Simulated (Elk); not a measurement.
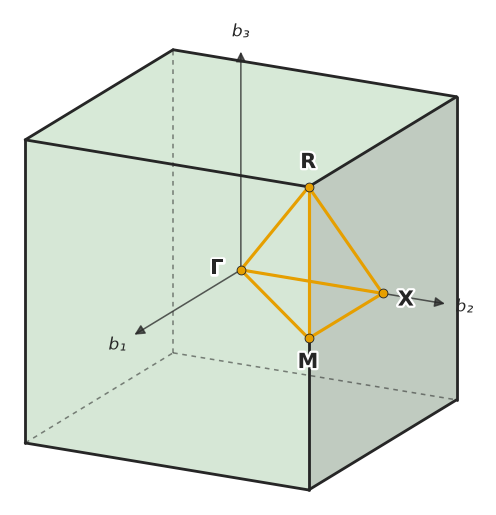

The first Brillouin zone and its special points. Crystal: LiPb, the input geometry of an electronic-structure calculation (not necessarily at equilibrium). Geometry calculated from the standardised cell; symmetry tolerance 0.002 Å.

Space group No. 221, Pm-3m; a = 3.526 Å, b = 3.526 Å, c = 3.526 Å, α = 90.00°, β = 90.00°, γ = 90.00°.

Labels and path follow the convention of Hinuma et al. (2017), as computed by seekpath; the arrows show the directions of the reciprocal primitive vectors b₁, b₂, b₃, in which coordinates are given; lengths include the factor 2π.

Q: List the special points with their coordinates and distances from Γ.

A:
```json
{"point": "Γ", "k₁": "0", "k₂": "0", "k₃": "0", "length of k (1/Å)": "0.000"}
{"point": "R", "k₁": "1/2", "k₂": "1/2", "k₃": "1/2", "length of k (1/Å)": "1.543"}
{"point": "M", "k₁": "1/2", "k₂": "1/2", "k₃": "0", "length of k (1/Å)": "1.260"}
{"point": "X", "k₁": "0", "k₂": "1/2", "k₃": "0", "length of k (1/Å)": "0.891"}
```

Q: What is the zone's volume?

A: (2π)³ over the primitive cell's volume of 43.85 Å³: 5.66 Å⁻³.

The calculation behind this (2 atoms in its input) took 40 s of wall time on one thread (processor not recorded). Launch command: `OMP_NUM_THREADS=1 elk`.
